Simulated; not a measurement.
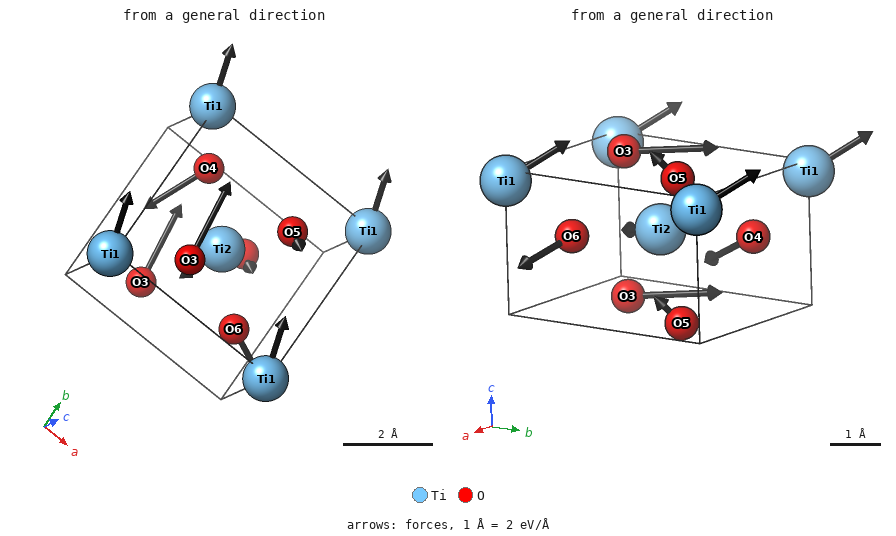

Shown here is a spheres-only view of the crystal, taken from two general directions. Atoms at the boundary of the simulation cell (the box) are drawn once for each face, edge or corner they touch. The arrows are the computed forces on the atoms.

System: TiO2. Method used: DFT PBEsol, scalar-relativistic, plane waves, PAW. It ran with 420 eV cutoff, a 6×6×10 grid in reciprocal space, Gaussian smearing of 0.05 eV, no spin polarisation.

### Are the atoms in equilibrium?

No. The atoms still feel forces of up to about 3.5 eV/Å, far above a usual threshold of 0.01 to 0.03 eV/Å.

### On which atom is the force largest?

O3, about 3.5 eV/Å.

### What is the average force on each element?

Mean magnitudes: about Ti 1.8 eV/Å, O 2.5 eV/Å.

Origin of the cell: a structure as deposited in the Crystallography Open Database. The cell was then strained or its atoms displaced on purpose. It was the input of a calculation with the program.

Run time: the PBEsol single point behind this (6 atoms in its input) took 22 s on one thread of Intel Xeon Platinum 8488C (Sapphire Rapids), with a peak memory of 0.57 GiB. The host was shared, so the time is rough. The program was a development build.
